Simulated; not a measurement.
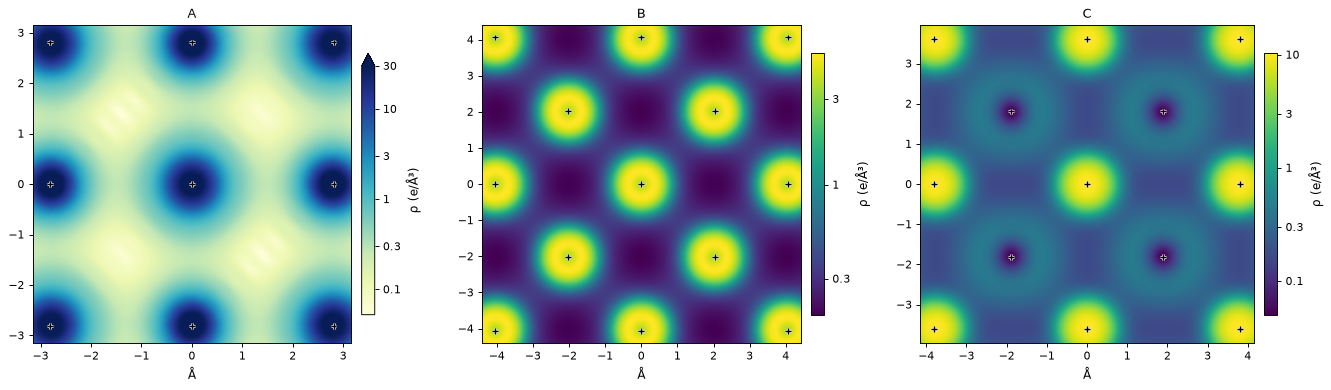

The valence charge density (pseudo) of 3 systems, each on a plane through atoms (crosses mark nuclei in the plane).

Method: Kohn-Sham DFT of a periodic cell, PBE, built-in PAW.

System 1: TiSi, the (001) plane of the conventional cell. Space group Amm2; a structure from a database of computed crystals, not necessarily the ambient phase.

```
CELL_PARAMETERS angstrom
3.79895 0.00000 0.00000
0.00000 3.61339 0.00000
0.00000 0.00000 4.27896
ATOMIC_POSITIONS crystal
Ti 0.00000 0.00000 0.04484
Ti 0.00000 0.50000 0.54484
Si 0.50000 0.50000 0.05666
Si 0.50000 0.00000 0.55666
```

System 2: W, the (010) plane of the conventional cell. Space group Fm-3m; computed pressure about −5 GPa in this cell.

System 3: GeSe, the (010) plane of the conventional cell. Space group Fm-3m; a structure from a database of computed crystals, not necessarily the ambient phase.

**Which map belongs to which system?**

Panel A is system 3, GeSe: the plane holds Se and Ge. Ge–Se (2.81 Å): ρ is about 0.28 e/Å³ halfway. Panel B is system 2, W: the plane holds W. W–W (2.87 Å): ρ at the midpoint is about 0.34 e/Å³. Panel C is system 1, TiSi: the plane holds Ti and Si. Ti–Si (2.62 Å): ρ at the midpoint is about 0.29 e/Å³.

Cost: 3 timed runs behind this (PBE single point) needed 0.56 to 3.1 s of wall time each, on 2 threads of Arm Neoverse V2. Launch command: `dft run input.yaml --threads 2 --pin off --max-ram 5632MiB --backend cpu --events-out ev --progress --plain --runs-dir out`. The hosts were shared, and the program was a development build.
